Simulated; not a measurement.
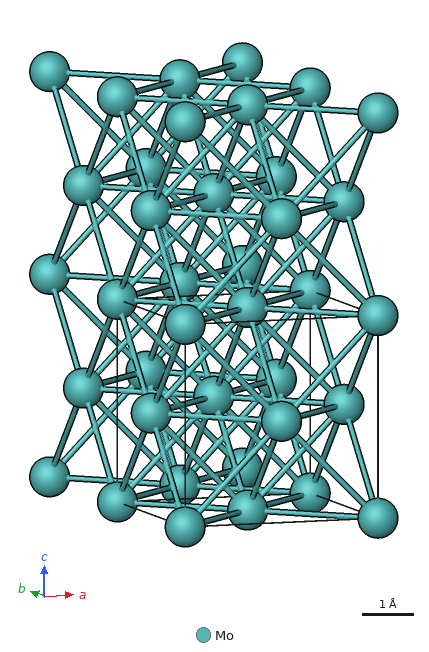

Reference structure: a symmetric starting cell of Mo. Style: ball-and-stick. Shown: the conventional cell (4 times the calculation's cell), repeated 1 × 2 × 2 with one cell outlined, slightly off an axis. Lengths and directions refer to the drawn axes.

Theory: DFT PBE, scalar-relativistic, plane waves, PAW. (plane-wave cutoff 420 eV; k-point mesh 18 × 18 × 18; occupations gaussian; smearing width 0.1 eV; no spin polarisation)

Now this is done to it. All lengths are scaled by +2.4 % (volume +7.5 %), the atoms keeping their fractional coordinates. No relaxation follows. The starting cell wasn't computed here and needn't be at equilibrium, so the pressure needn't be due to the change alone.

What does the calculation give for the changed structure?

Answer. Near-neighbour distances before and after: Mo–Mo 2.850 → 2.919 Å. The space group stays Fm-3m (No. 225). The pressure is −18.4 GPa (not all of it need come from the change, since the unchanged cell can be under pressure at this level too). All forces vanish by symmetry.

Drawn alike, the variant:

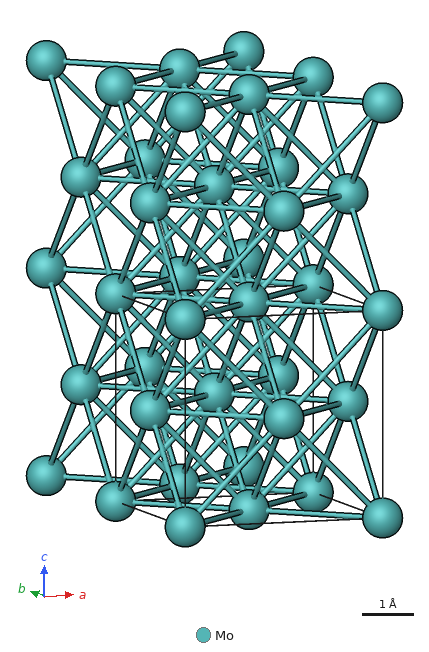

Cost: the PBE single point behind this took 1.5 s of wall time on one thread (processor not recorded). The program was a development build.
